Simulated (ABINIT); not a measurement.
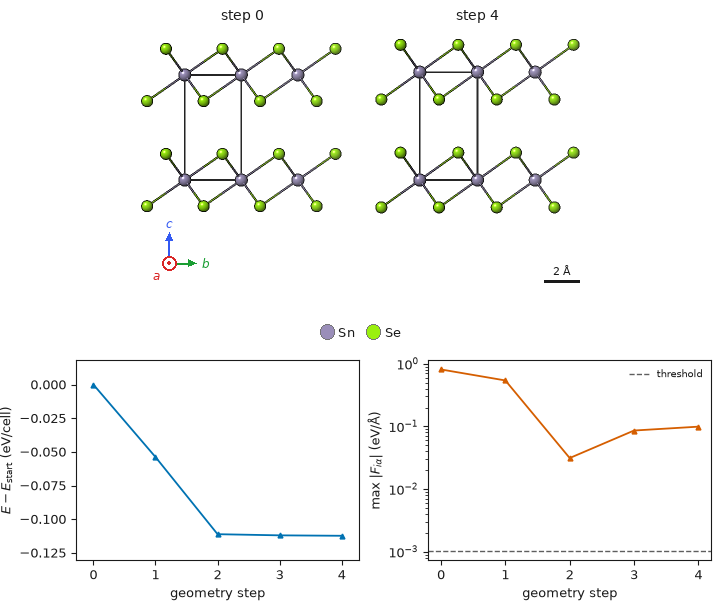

First and last geometry of a relaxation of a crystal of SnSe₂ (set up in P-3m1), with the history of the run. A ball-and-stick model of the cell of the calculation, repeated 1 × 2 × 1 with one cell outlined, seen along the a axis.

The run lets cell and atoms move.

Computed with ABINIT, Kohn-Sham DFT of a periodic cell, PBE, PseudoDojo NC SR PBE v0.4.1 standard.

Input
```
# Pseudopotentials
pp_dirpath "./"
pseudos "Sn.upf, Se.upf"

# Structure
acell 7.2017462609 7.2017462609 11.5953595007
rprim
     1.0000000000     0.0000000000     0.0000000000
    -0.5000000000     0.8660254038     0.0000000000
     0.0000000000     0.0000000000     1.0000000000
ntypat 2
znucl 50 34
natom 3
typat 1 2 2
chkprim 0
chksymtnons 0
tolsym 1.0e-6
xred
            0.0            0.0            0.0
            2/3            1/3   0.7510000000
            1/3            2/3   0.2490000000

# Plane-wave basis
ecut 43.0
ecutsm 0.5

# k points
kptopt 1
ngkpt 6 6 4
nshiftk 1
shiftk 0.0 0.0 0.0

# Exchange and correlation
ixc 11

# Bands and occupations
nband 28
occopt 3
tsmear 0.05 eV

# SCF cycle
nstep 80
tolvrs 1.0e-12

# Output
iomode 3
prteig 0
prtebands 0
prtwf 0
prtden 0

# Relaxation
ionmov 2
optcell 2
ntime 50
tolmxf 2.0e-5
dilatmx 1.08
```

Run as
```bash
abinit run.abi > log 2>&1
```

> Did the run converge, and what did it change?

The run was cut off at its time limit before the relaxation converged, so the last structure is only a point on the way. The energy falls by 0.112 eV per cell of the calculation in 4 geometry steps. Largest force component: 0.81 eV/Å at the start, 0.099 eV/Å at the end. Pressure: 5.79 GPa at the start and 0.07 GPa at the end. The largest moves relative to the cell, 0.029 Å, are those of Se atoms. Sn stays in place. Cell: a = b 3.811 → 3.890 Å (+2.1 %), c 6.136 → 6.300 Å (+2.7 %). Volume +7.0 %. Near-neighbour distances that change, for instance: Se–Sn 2.679 → 2.756 Å. The space group stays P-3m1 (No. 164).

| step | E − E(0), meV/atom | largest force component, eV/Å | pressure, GPa | volume, Å³/atom |
| --- | --- | --- | --- | --- |
| 0 | 0.00 | 0.8093 | 5.79 | 25.726 |
| 1 | -17.95 | 0.5404 | 4.06 | 26.184 |
| 2 | -37.06 | 0.0312 | 0.53 | 27.319 |
| 3 | -37.35 | 0.0858 | 0.18 | 27.463 |
| 4 | -37.46 | 0.0989 | 0.07 | 27.525 |

Limits of the set-up: without a dispersion correction the spacing of layers or molecules that only dispersion holds together is unreliable.

Time and hardware: the PBE cell relaxation behind this (3 atoms in its input) was stopped at its time limit after 25 min of wall time on one thread of Arm Neoverse V1. The host was shared with other jobs, which can slow a run.
